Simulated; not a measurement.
System: a (111) slab cut from Pt (Fm-3m), 4 atoms in the cell. Starting structure of the relaxation:

```cif
data_structure
_symmetry_space_group_name_H-M 'P 1'
_symmetry_Int_Tables_number 1
_cell_length_a 2.7705
_cell_length_b 2.7705
_cell_length_c 23.7863
_cell_angle_alpha 90.000
_cell_angle_beta 90.000
_cell_angle_gamma 120.000
_cell_volume 158.11
loop_
_atom_site_label
_atom_site_type_symbol
_atom_site_fract_x
_atom_site_fract_y
_atom_site_fract_z
_atom_site_occupancy
Pt1 Pt 0.66667 0.33333 0.35735 1
Pt2 Pt 0.33333 0.66667 0.45245 1
Pt3 Pt 0.00000 0.00000 0.54755 1
Pt4 Pt 0.66667 0.33333 0.64265 1
```

Computed with an electronic-structure code: DFT PBEsol, scalar-relativistic, plane waves, PAW, no spin polarisation, 12×12×1 k mesh, 420 eV cutoff.

What does the potential across the slab give for the work function?

The work function is 5.81 eV, the same on both faces. The two vacuum levels agree, so the slab has no net dipole along its normal. The outermost atoms are 6.8 Å apart, which leaves 17.0 Å of vacuum in a cell 23.8 Å high.

Spin-orbit coupling is left out, which matters for Pt.

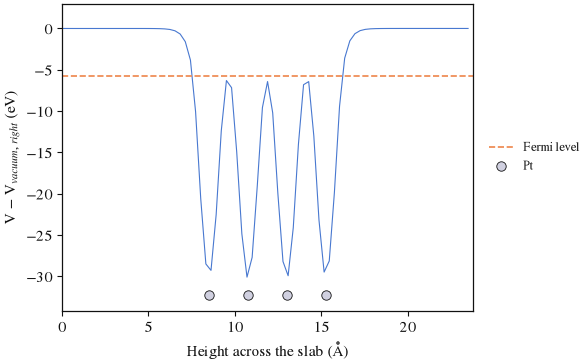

Plane-averaged electrostatic potential energy of an electron across the slab; circles at the bottom mark the heights of the atoms (positions after relaxation).

A run of the PBEsol relaxation behind this (4 atoms in its input) took 16 s of wall time on 2 threads of Intel Xeon Platinum 8375C (Ice Lake), with a peak memory of 0.5 GiB. Command: `dft run input.yaml --threads 2 --pin off --max-ram 5120MiB --backend cpu --events-out ev --progress --plain --runs-dir out`. The host was shared, so the time is rough. The program was a development build.
